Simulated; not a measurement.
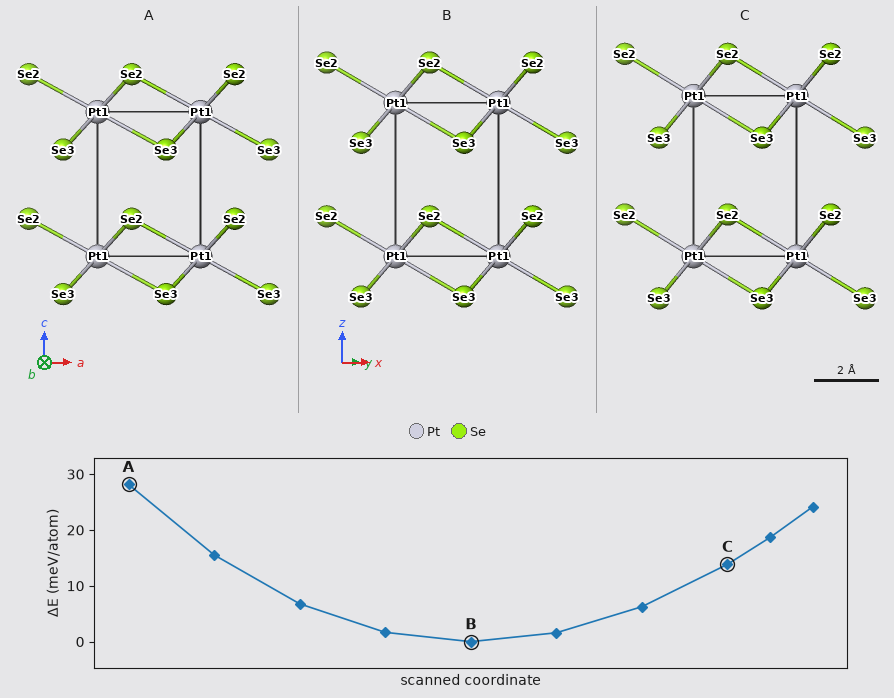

Frames of a one-coordinate scan of solid PtSe2 (P-3m1). x, y and z are the Cartesian axes of the input. The picture is a ball-and-stick view of the cell of the calculation, seen along the b axis.

The calculation used DFT PBEsol, scalar-relativistic, plane waves, PAW. (plane-wave cutoff 420 eV; k-point mesh 12 × 12 × 10; occupations gaussian; smearing width 0.15 eV; no spin polarisation). Energies (free energies at the smearing named) are counted from the relaxed crystal.

**What is being scanned?**

The cell is strained along z alone, with the atoms kept at their fractional coordinates. In the frames the strain is −0.06 (A), 0.00 (B), 0.045 (C). The lowest computed point lies at the strain 0.00 (0.0 meV/atom). At the ends of the scan the energy is 28.2 meV/atom (−0.06) and 24.2 meV/atom (0.06). The curvature at zero strain, (1/V) d²E/dε², is about 120 GPa; it is C₃₃ with clamped ions. The distortion keeps the space group P-3m1. At the strain −0.06 the cell of the drawing goes c 4.863 → 4.572 Å.

Run times: 10 of the runs behind this (PBEsol single point; inputs of 3 atoms) took 11 to 17 s of wall time each (median 13 s), on one thread of Arm Neoverse V2. The hosts were shared, so the times are rough. The program was a development build.
